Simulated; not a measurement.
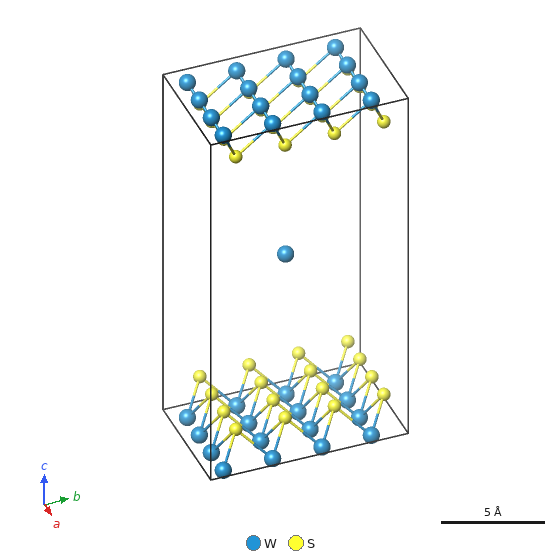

The figure gives a ball-and-stick picture of the atoms, viewed slightly off an axis. The wireframe shows the supercell. The host is WS$_{2}$, in a cell of 48 sites, and the cell carries a charge of +3.

### Spot the defect.

An interstitial tungsten atom. It has no bonds drawn to it. Some metal-metal contacts may not be counted.

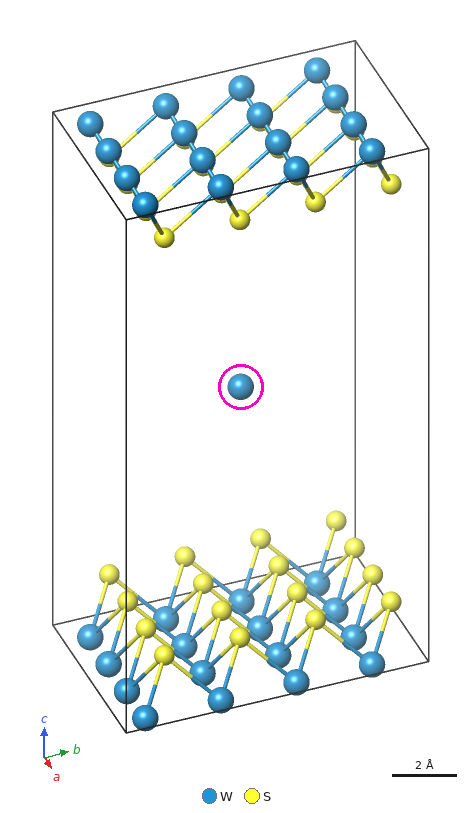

The same cell with a ring at the defect's site.

Source of the structure: a structure listed in the Materials Project, repeated into a supercell with a point defect put in. Earlier steps of the study may have refined or changed the cell and positions. It was set up as input for a calculation with the program.
